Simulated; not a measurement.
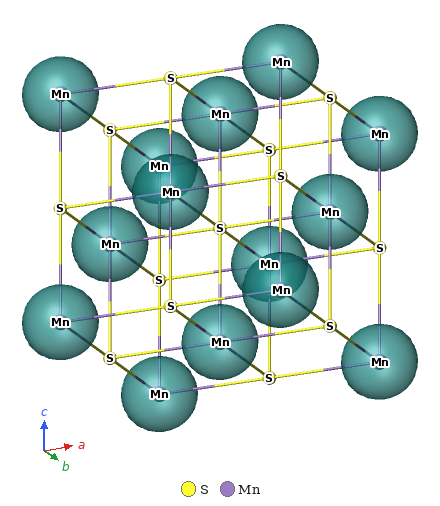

Figure. MnS. Isosurfaces of the magnetisation density (up minus down) at +0.4 (teal) and −0.4 e/Å³ (pink), seen at an oblique angle. Sticks mark near contacts.

Space group Fm-3m; computed pressure about 5 GPa in this cell; Hubbard U of 4.2 eV on Mn d only; spin-polarised.

Theory: DFT, PBE+U, PAW, plane waves, scalar-relativistic.

In a PAW calculation such maps are meaningful between the atoms, not at the nuclei.

```yaml
crystal:
  lattice:
    - [5.20900, 0.00000, 0.00000]
    - [0.00000, 5.20900, 0.00000]
    - [0.00000, 0.00000, 5.20900]
  atoms:
    - { symbol: S, position: [0.00000, 0.50000, 0.00000] }
    - { symbol: S, position: [0.50000, 0.00000, 0.00000] }
    - { symbol: S, position: [0.50000, 0.50000, 0.50000] }
    - { symbol: S, position: [0.00000, 0.00000, 0.50000] }
    - { symbol: Mn, position: [0.50000, 0.50000, 0.00000] }
    - { symbol: Mn, position: [0.00000, 0.00000, 0.00000] }
    - { symbol: Mn, position: [0.00000, 0.50000, 0.50000] }
    - { symbol: Mn, position: [0.50000, 0.00000, 0.50000] }
```

Describe the spin distribution.

Answer. The spin density sits on Mn: +4.5 μB (×4) in one cell of 8 atoms, with smaller moments on other sites: S (up to +0.11 μB): parallel moments (a ferromagnetic arrangement) in this solution. The cell of the calculation (4 atoms) carries 10.0 μB of net spin moment. Only one sign reaches the isovalue.

Time and hardware: the run behind this (4 atoms in its input) took 10 s of wall time on 2 threads of Arm Neoverse V2, with a peak memory of 0.55 GiB. Command: `dft run input.yaml --threads 2 --pin off --max-ram 5120MiB --backend cpu --events-out ev --progress --plain --runs-dir out`. The host was shared, so the time is rough. The program was a development build.
